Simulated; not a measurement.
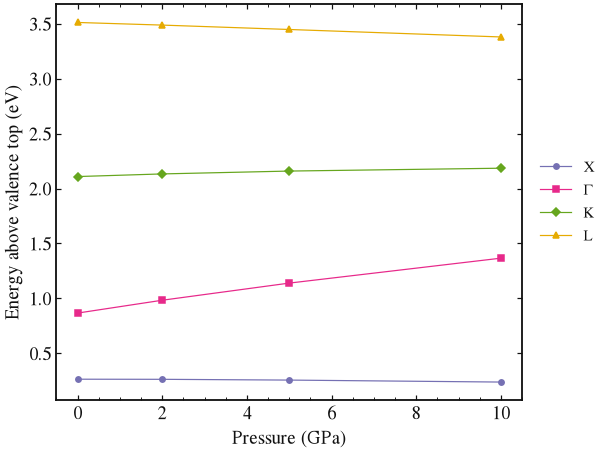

Lowest conduction level at each named k point, counted from the valence-band top at L.

System: rocksalt CdS, space group Fm-3m, 2 atoms in the primitive cell. Cell and atoms are relaxed at each pressure; at 0 GPa, cubic a = 5.495 Å. Computed with an electronic-structure code: PBE, built-in PAW, no spin polarisation, no spin-orbit coupling, 8×8×8 k mesh, 420 eV cutoff.

### How does each level move from 0 GPa to 10 GPa?

X stays within 0.03 eV, Γ rises by 0.50 eV, K rises by 0.07 eV and L falls by 0.13 eV.

### What are the pressure coefficients?

Straight lines through the points have slopes of −3 at X, +50 at Γ, +7 at K and −13 at L (meV per GPa).

### Which of these conduction levels is lowest, and does that change?

The lowest is the one at X, over the whole range, so among these points the gap stays indirect.

The values:
| pressure | X (eV) | Γ (eV) | K (eV) | L (eV) | volume (Å³/atom) |
| --- | --- | --- | --- | --- | --- |
| 0 GPa | 0.26 | 0.87 | 2.11 | 3.51 | 20.74 |
| 2 GPa | 0.26 | 0.98 | 2.13 | 3.49 | 20.21 |
| 5 GPa | 0.26 | 1.14 | 2.16 | 3.45 | 19.53 |
| 10 GPa | 0.24 | 1.37 | 2.19 | 3.38 | 18.63 |

LDA, GGA and most meta-GGA functionals understate gaps. The usual form of CdS is wurtzite or zincblende.

Run times: 4 timed runs behind this (PBE cell relaxation; inputs of 2 atoms) needed 2.5 to 4 s of wall time each, on 2 threads of Arm Neoverse V1 or Arm Neoverse V2. Launch command: `dft run input.yaml --threads 2 --pin off --max-ram 5632MiB --backend cpu --events-out ev --progress --plain --runs-dir out`. The hosts were shared with other jobs. The program was a development build.
